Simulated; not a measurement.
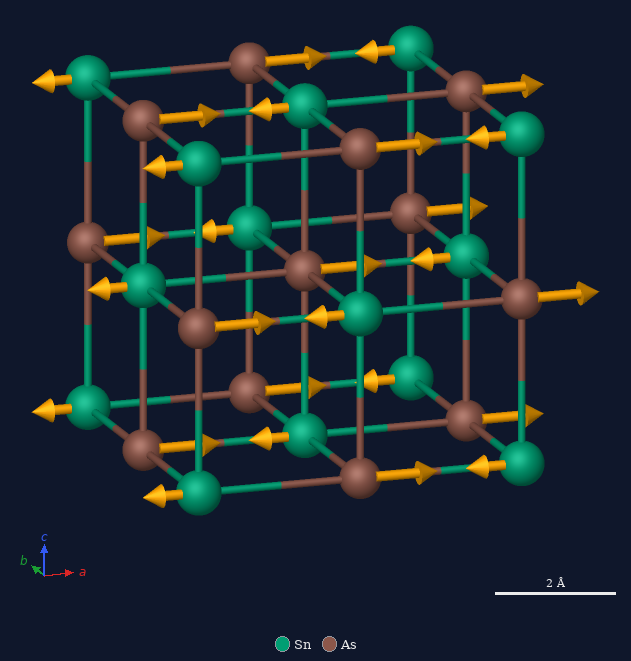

One vibrational mode of a crystal of SnAs at the zone centre. The orange arrows give the relative displacements of the atoms. A ball-and-stick model of the conventional cell (4 times the calculation's cell), seen slightly off an axis. Lengths and directions refer to the drawn axes.

Computed with DFT PBEsol, scalar-relativistic, plane waves, PAW.

Input file:
```yaml
crystal:
  lattice:
    - [0.0, 2.8576716504, 2.8576716504]
    - [2.8576716504, 0.0, 2.8576716504]
    - [2.8576716504, 2.8576716504, 0.0]
  atoms:
    - { symbol: Sn, position: [0.0, 0.0, 0.0] }
    - { symbol: As, position: [0.5, 0.5, 0.5] }
basis:
  ecutwfc: 420
kpoints:
  mp_grid: { grid: [12, 12, 12] }
hamiltonian:
  xc: pbesol
scf:
  occupations: { method: fermi_dirac, width: 0.15 }
output:
  eigenvalues: true
phonons:
  method: dfpt
  eigenvectors: true
```

Command:
```bash
dft run input.yaml --threads 1 --pin off --max-ram 3072MiB --backend cpu --events-out ev --progress --plain --runs-dir out
```

The frequencies depend somewhat on the k-mesh and the smearing.

Give the symmetry, activity and frequency of this mode.

This is the T₁u mode (triply degenerate; one member of the set is drawn) at 94 cm⁻¹, the only optical level, infrared-active by symmetry. The As sublattice moves against the Sn sublattice, along a; it stretches the shortest As–Sn bonds (2.86 Å); the kinetic energy is shared as As 61 %, Sn 39 %. The crystal is a metal, so free carriers screen the infrared response.

Run time: a run of the PBEsol phonon calculation behind this took 46 s (wall time) on one thread of Arm Neoverse V1, with a peak memory of 0.72 GiB. The host was shared with other jobs. The program was a development build.
